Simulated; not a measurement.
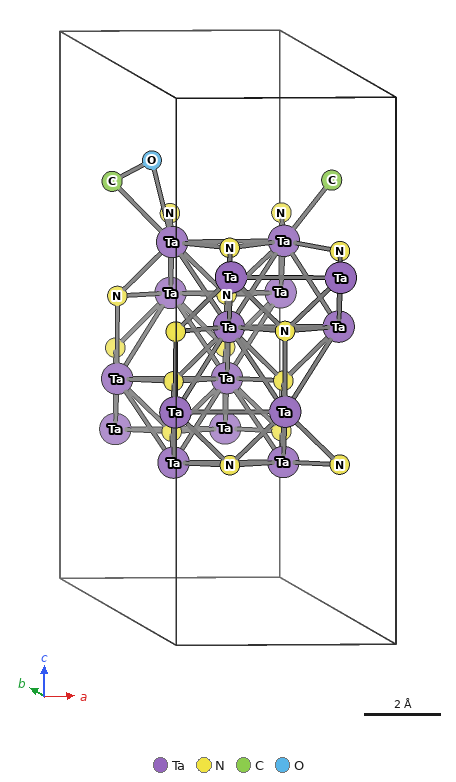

The input geometry (ball-and-stick view of the cell of the calculation, with the vacuum cut short, seen slightly off an axis). An atom can appear more than once, as a periodic image.

**Run report: Ta16CN16O, single-point calculation (part 1 of 2)**

The run: single-point calculation of Ta16CN16O (slab, 34 atoms in the cell). Method and program: DFT PBE+D3(BJ), scalar-relativistic, plane waves, PAW, no spin polarisation.

The structure derives from an entry of the Crystallography Open Database. It belongs to a series of runs on one base structure; here: the whole at its places in the relaxed adsorbed structure. Figures and captions count atoms from 1; the log counts them from 0 in places.

The program's output
```
Engine: dft, x86_64-unknown-linux-gnu
Pseudopotentials: kind: paw
Pseudopotential: Ta, paw, valence charge 13, recommended cutoff 420 eV (normal), Ta.paw
Pseudopotential: N, paw, valence charge 5, recommended cutoff 420 eV (normal), N.paw
Pseudopotential: C, paw, valence charge 4, recommended cutoff 420 eV (normal), C.paw
Pseudopotential: O, paw, valence charge 6, recommended cutoff 420 eV (normal), O.paw
Functional definition: PBE
  parameter kappa = 0.804
  parameter beta = 0.06672455060314922
  exchange = pbe_x(kappa = kappa, mu = beta*pi^2/3)
  correlation = pbe_c(beta = beta)
Crystal: 34 atoms, lattice volume = 1132.000 Å³
Basis set: ecut = 420 eV, 22201 PW (Γ), exchange–correlation on 80×120×360 points (8 copies of the dense FFT grid, shifted against one another)
Bands: 183, of which v1, the nominal top of the filled ones, is band 149 counted from 1 (148 counted from 0)
Symmetry: 1 space group operations
Space group: P1 (ITA 1), of the structure as read, at distance tolerance 1.0e-4 Å
k-points: 7 of 12 (time reversal used)
Non-local potential: Ta, projectors of the file, l = 0: 3, l = 1: 2, l = 2: 2, l = 3: 1
Non-local potential: N, projectors of the file, l = 0: 2, l = 1: 2, l = 2: 1
Non-local potential: C, projectors of the file, l = 0: 2, l = 1: 2, l = 2: 1
Non-local potential: O, projectors of the file, l = 0: 2, l = 1: 2, l = 2: 1
PAW form: soft (Blöchl's): semilocal exchange-correlation on the pseudo side does not see the compensation charge
PAW one-centre angular grid: Ta, 590 points (default); XC on 64 Gauss nodes
PAW one-centre angular grid: N, 110 points (default); XC on 64 Gauss nodes
PAW one-centre angular grid: C, 110 points (default); XC on 64 Gauss nodes
PAW one-centre angular grid: O, 110 points (default); XC on 64 Gauss nodes
Initial density: superposition of atomic densities (neutral atoms: chi_scale 0, normalization atom), corrected by the library's trained network
Initial wavefunctions: pseudopotential atomic-orbital guess
Functional: x = pbe(κ = 0.804, μ = 0.2195149727645171), c = pbe(β = 0.06672455060314922)
SCF iter   1: F=—  HF=-165908.536792 eV  |F-HF|=—  |Δ(HF+E_count)|=         —  Δρ=7.23e-3  dr2=1.67e0  ethr=1.77e-3  p=-0.212 e·Å  D=-3.39e-2 V/Å  ΔV_dip=0.85 eV  dr2_dipole=3.08e-1  V_vac-E_F(+/−)=4.70/3.84 eV  ⟨swp⟩=8.7  Hψ=6859  notcnv=0  defer=21
efield: sawtooth ramp at fractional position 0.9568 (placed from the atoms, in the widest stretch of the axis that holds none; the zero of the levels goes with the place), width 0.0400; the density the first Hamiltonian is built on has a dipole p = -0.212 e·Å; the dipole correction subtracts the counter field D = -3.39e-2 V/Å, which shifts the + side's vacuum level by +0.85 eV against the − side's; the planar-averaged density in the ramp window peaks in size at 1.7e-5 e/Å³
preconditioner: auto → LDOS  [insulator: Δε(μ)=0.122 eV  Ē_g=8.689 eV  σ=0.100 eV  W_gap=0.61  n_scr=182 (ndim 8)  ℏωp=14.3 eV  f_vac=0.604  D(μ)=12.79/eV (n_scr^D=56)  ε∞_Penn≈3.7  β→1.0]
SCF iter   2: F=—  HF=-165908.526114 eV  |F-HF|=—  |Δ(HF+E_count)|=   1.07e-2  Δρ=5.22e-3  dr2=1.26e0  ethr=5.61e-4  p=-0.068 e·Å  D=-1.09e-2 V/Å  ΔV_dip=0.27 eV  dr2_dipole=1.31e-2  V_vac-E_F(+/−)=4.41/4.14 eV  ⟨swp⟩=3.0  Hψ=2058  notcnv=0  defer=173
SCF iter   3: F=—  HF=-165908.398041 eV  |F-HF|=—  |Δ(HF+E_count)|=   1.28e-1  Δρ=1.28e-3  dr2=1.50e-1  ethr=4.24e-4  p=-0.124 e·Å  D=-1.99e-2 V/Å  ΔV_dip=0.50 eV  dr2_dipole=7.00e-2  V_vac-E_F(+/−)=4.58/4.08 eV  ⟨swp⟩=2.0  Hψ=1639  notcnv=0  defer=173
SCF iter   4: F=—  HF=-165908.396842 eV  |F-HF|=—  |Δ(HF+E_count)|=   1.20e-3  Δρ=4.97e-4  dr2=1.78e-2  ethr=5.03e-5  p=-0.098 e·Å  D=-1.57e-2 V/Å  ΔV_dip=0.40 eV  dr2_dipole=6.49e-3  V_vac-E_F(+/−)=4.53/4.14 eV  ⟨swp⟩=1.9  Hψ=1272  notcnv=0  defer=170
SCF iter   5: F=—  HF=-165908.397192 eV  |F-HF|=—  |Δ(HF+E_count)|=   3.49e-4  Δρ=2.42e-4  dr2=3.20e-3  ethr=5.98e-6  p=-0.084 e·Å  D=-1.35e-2 V/Å  ΔV_dip=0.34 eV  dr2_dipole=5.92e-4  V_vac-E_F(+/−)=4.52/4.18 eV  ⟨swp⟩=2.0  Hψ=1580  notcnv=0  defer=170
SCF iter   6: F=—  HF=-165908.397495 eV  |F-HF|=—  |Δ(HF+E_count)|=   3.04e-4  Δρ=1.36e-4  dr2=5.30e-4  ethr=1.07e-6  p=-0.080 e·Å  D=-1.27e-2 V/Å  ΔV_dip=0.32 eV  dr2_dipole=4.93e-6  V_vac-E_F(+/−)=4.52/4.20 eV  ⟨swp⟩=2.1  Hψ=1627  notcnv=0  defer=170
SCF iter   7: F=—  HF=-165908.397531 eV  |F-HF|=—  |Δ(HF+E_count)|=   3.62e-5  Δρ=7.34e-5  dr2=1.20e-4  ethr=1.78e-7  p=-0.077 e·Å  D=-1.23e-2 V/Å  ΔV_dip=0.31 eV  dr2_dipole=8.02e-7  V_vac-E_F(+/−)=4.51/4.21 eV  ⟨swp⟩=2.4  Hψ=1771  notcnv=0  defer=169
SCF iter   8: F=—  HF=-165908.397571 eV  |F-HF|=—  |Δ(HF+E_count)|=   3.93e-5  Δρ=3.59e-5  dr2=2.56e-5  ethr=4.03e-8  p=-0.075 e·Å  D=-1.21e-2 V/Å  ΔV_dip=0.30 eV  dr2_dipole=7.19e-7  V_vac-E_F(+/−)=4.51/4.21 eV  ⟨swp⟩=3.0  Hψ=2155  notcnv=0  defer=169
SCF iter   9: F=—  HF=-165908.397008 eV  |F-HF|=—  |Δ(HF+E_count)|=   5.63e-4  Δρ=1.48e-5  dr2=7.00e-6  ethr=8.59e-9  p=-0.075 e·Å  D=-1.19e-2 V/Å  ΔV_dip=0.30 eV  dr2_dipole=4.57e-7  V_vac-E_F(+/−)=4.51/4.21 eV  ⟨swp⟩=2.7  Hψ=1807  notcnv=0  defer=169
SCF iter  10: F=—  HF=-165908.397011 eV  |F-HF|=—  |Δ(HF+E_count)|=   2.60e-6  Δρ=8.82e-6  dr2=1.87e-6  ethr=2.35e-9  p=-0.074 e·Å  D=-1.19e-2 V/Å  ΔV_dip=0.30 eV  dr2_dipole=2.10e-9  V_vac-E_F(+/−)=4.51/4.22 eV  ⟨swp⟩=2.0  Hψ=1702  notcnv=0  defer=169
SCF iter  11: F=—  HF=-165908.397012 eV  |F-HF|=—  |Δ(HF+E_count)|=   1.00e-6  Δρ=5.10e-6  dr2=6.40e-7  ethr=6.28e-10  p=-0.074 e·Å  D=-1.18e-2 V/Å  ΔV_dip=0.30 eV  dr2_dipole=1.90e-8  V_vac-E_F(+/−)=4.51/4.22 eV  ⟨swp⟩=2.6  Hψ=1712  notcnv=0  defer=169
SCF iter  12: F=—  HF=-165908.397012 eV  |F-HF|=—  |Δ(HF+E_count)|=   2.93e-7  Δρ=3.09e-6  dr2=2.54e-7  ethr=2.15e-10  p=-0.074 e·Å  D=-1.18e-2 V/Å  ΔV_dip=0.30 eV  dr2_dipole=6.66e-10  V_vac-E_F(+/−)=4.51/4.22 eV  ⟨swp⟩=2.6  Hψ=1748  notcnv=0  defer=169
SCF iter  13: F=—  HF=-165908.397012 eV  |F-HF|=—  |Δ(HF+E_count)|=   1.42e-7  Δρ=1.95e-6  dr2=1.02e-7  ethr=8.52e-11  p=-0.074 e·Å  D=-1.18e-2 V/Å  ΔV_dip=0.30 eV  dr2_dipole=7.30e-13  V_vac-E_F(+/−)=4.51/4.22 eV  ⟨swp⟩=2.4  Hψ=1700  notcnv=0  defer=169
SCF iter  14: F=-165908.397012 eV  HF=-165908.397012 eV  |F-HF|=4.68e-8  |Δ(HF+E_count)|=   3.06e-9  Δρ=1.22e-6  dr2=3.93e-8  ethr=3.36e-11  p=-0.074 e·Å  D=-1.18e-2 V/Å  ΔV_dip=0.30 eV  dr2_dipole=2.24e-10  V_vac-E_F(+/−)=4.51/4.22 eV  ⟨swp⟩=20.3  Hψ=6632  notcnv=0
SCF 1 converged in 14 iterations: F = -165908.397012 eV  dr2 = 3.93e-8
  greatest PAW one-centre occupation: 0.999 electrons in one spin orbital (limit 2), on the Ta atom at site 25 (counted from 0), in its partial waves of l = 0
```

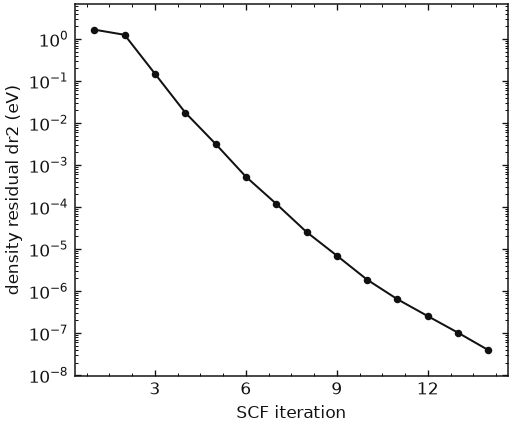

Convergence of the self-consistent field: density residual dr2 against the SCF iteration. The residual falls at every step.

```
SCF converged after 14 iterations
Free energy (F): -165908.397012 eV
Harris-Foulkes:  -165908.397012 eV  (|F-HF|=4.68e-8)
Internal energy: -165908.303546 eV  (E = F + TS)
E sigma→0 (E₀):  -165908.350279 eV
Entropy (-TS):   -0.093466 eV (-2.749 meV/atom)
Fermi energy:    3.309481 eV
Dipole field:    D = -0.011841 V/Å  (p = -0.074076 e·Å, saw-weighted, corrected)
Work function:   Φ+ = 4.5150 eV   Φ− = 4.2169 eV
Levels:          The Fermi level and band energies are counted from a zero that moves with the ramp; work functions are not
--- Per-component energies (eV) ---
  E_band       = -5665.339603
  E_kinetic    = 8202.951143
  E_local      = -361872.174794  (includes V_loc(G=0)·N_el)
  E_nonlocal   = 1033.862540
  E_hartree    = 176884.176983
  E_xc         = -4576.780916
  E_vxc        = -4638.321631  (∫ρ·V_xc dr)
  E_paw        = -136638.867158  (= ΣΔE_a)
  E_vpaw       = -2156.872328  (= ΣTr[D̂ρ^β])
  E_aug_tail   = 0.005896  (compensation charges beyond the density's cutoff)
  E_efield     = 0.000439  (sawtooth field / dipole correction)
  E_vefield    = -3.148008  (∫n·V_field dr)
  E_ewald      = 151069.110445
  E_disp       = -10.588123  (pairwise vdW)
  E_smearing   = -0.093466  (= −TS)
  E_closure    = 0.000000  (closes the sum)
  Σ components = -165908.397012   (vs F -165908.397012, Δ=0.00e0)
--- Forces (eV/Å), atoms counted from 1 ---
  atom   1  Ta    -0.01610505     0.22312048     0.29049007
  atom   2  Ta     0.01831064     0.25277206     0.31019290
  atom   3  Ta     0.00218471     0.26465962     0.32245691
  atom   4  Ta    -0.01870870     0.24037838     0.31225685
  atom   5  N     -0.00928723    -0.48549323     0.48420967
  atom   6  N      0.00618384    -0.45873845     0.39232207
  atom   7  N      0.01313215    -0.50125440     0.48878039
  atom   8  N      0.00820289    -0.46921777     0.47068036
  atom   9  Ta    -0.01380949     0.15835947    -0.10741052
  atom  10  Ta     0.06378829     0.10822728    -0.41475018
  atom  11  Ta    -0.02475743     0.14828634    -0.24165141
  atom  12  Ta    -0.02956791     0.11448020    -0.41609404
  atom  13  N     -0.07581732     0.18038163    -0.52820038
  atom  14  N      0.00090246     0.02136514    -0.41671846
  atom  15  N      0.05416348     0.16361615    -0.56979043
  atom  16  N      0.01870236     0.03801696    -0.36693684
  atom  17  Ta     0.00560599    -0.00646062    -0.00766877
  atom  18  Ta     0.00430366     0.00760734     0.01679285
  atom  19  Ta    -0.00383409    -0.01043738    -0.00831406
  atom  20  Ta    -0.00456374     0.00220585     0.00702380
  atom  21  N      0.00035820     0.00229768    -0.00399074
  atom  22  N      0.00277789    -0.00565053     0.01196650
  atom  23  N      0.00080073     0.00217848     0.00435685
  atom  24  N      0.00149160     0.00453162     0.00162955
  atom  25  Ta    -0.00937679     0.00662428     0.00883619
  atom  26  Ta    -0.00456685     0.02339392     0.01442567
  atom  27  Ta     0.01135616     0.00364075    -0.00202165
  atom  28  Ta    -0.00184904     0.01161122     0.00162187
  atom  29  N     -0.00078067    -0.00509556    -0.02014814
  atom  30  N      0.00211431     0.00214665    -0.00368559
  atom  31  N      0.00016435    -0.03618435    -0.03503014
  atom  32  N     -0.00256481     0.00356605     0.00826020
  atom  33  C     -0.00093568    -0.00334649    -0.00420815
  atom  34  O      0.00198090    -0.00157125     0.00027995
  max |Σ_I F_I| component: 3.69e-5 eV/Å
--- Band table (eV; the first three rows and the last of 7) ---
  k-point 0: bands = ["-65.3092", "-65.2953", "-65.2696", "-65.2578", "-65.2379", "-65.1872", "-65.1092", "-64.9285", "-64.8904", "-64.8770", "-64.8076", "-64.7762", "-64.7696", "-64.7308", "-64.7284", "-64.6814", "-32.3690", "-32.1826", "-32.1454", "-32.1207", "-32.1075", "-32.0751", "-32.0658", "-32.0393", "-32.0221", "-31.9736", "-31.9507", "-31.9379", "-31.9191", "-31.9106", "-31.9014", "-31.8864", "-31.8363", "-31.8098", "-31.7457", "-31.7323", "-31.6515", "-31.6342", "-31.6159", "-31.5987",
      "-31.5806", "-31.5765", "-31.5016", "-31.4691", "-31.4656", "-31.4299", "-31.3750", "-31.3527", "-31.3353", "-31.3047", "-31.2848", "-31.2798", "-31.2707", "-31.2184", "-31.2078", "-31.1964", "-31.1855", "-31.1663", "-31.1578", "-31.1460", "-31.0336", "-31.0160", "-30.9728", "-30.9025", "-20.1038", "-13.7854", "-12.7005", "-12.3126", "-12.2539", "-12.2114", "-12.1765", "-12.0903", "-11.9644", "-11.9407", "-11.4977", "-11.4414", "-11.3896", "-11.3755", "-10.9436", "-10.8857",
      "-10.7284", "-6.5880", "-5.0509", "-4.4950", "-4.3363", "-4.3116", "-4.1424", "-3.8117", "-3.7156", "-3.6616", "-3.5708", "-3.4859", "-3.4180", "-3.3021", "-3.2104", "-3.1141", "-3.0088", "-2.8877", "-2.7516", "-2.6924", "-2.5401", "-2.2112", "-2.1632", "-2.1279", "-2.0078", "-1.7749", "-1.7138", "-1.6840", "-1.5890", "-1.5398", "-1.4679", "-1.4137", "-1.2884", "-1.2577", "-1.1882", "-1.0452", "-0.9259", "-0.8595", "-0.7327", "-0.6837",
      "-0.6038", "-0.5497", "-0.4729", "-0.4142", "-0.3269", "-0.1927", "-0.1511", "-0.0083", "0.0930", "0.2613", "0.4235", "0.5193", "0.5906", "0.8200", "1.0596", "1.1047", "1.2206", "1.2551", "1.6540", "1.9751", "2.1237", "2.2126", "2.6217", "2.7060", "2.8355", "2.8778", "3.1391", "3.2445", "3.6530", "3.6655", "3.7009", "4.0087", "4.0413", "4.1755", "4.3099", "4.5649", "4.9944", "5.0773", "5.1114", "5.2202",
      "5.3217", "5.5639", "5.6157", "5.6278", "5.7906", "5.9764", "6.1779", "6.2737", "6.3140", "6.3478", "6.3841", "6.4955", "6.5186", "6.5687", "6.6585", "6.7316", "6.8222", "6.8438", "7.0532", "7.1117", "7.1671", "7.2919", "7.3947"]
```

The PBE+D3(BJ) single point behind this (34 atoms in its input) took 33 s on 4 threads of Intel Xeon 6975P-C (Granite Rapids), with a peak memory of 3.9 GiB. Launch command: `dft run input.yaml --threads 4 --pin off --max-ram 10240MiB --backend cpu --events-out ev --progress --plain --runs-dir out`. The host was shared, so the time is rough. The program was a development build.
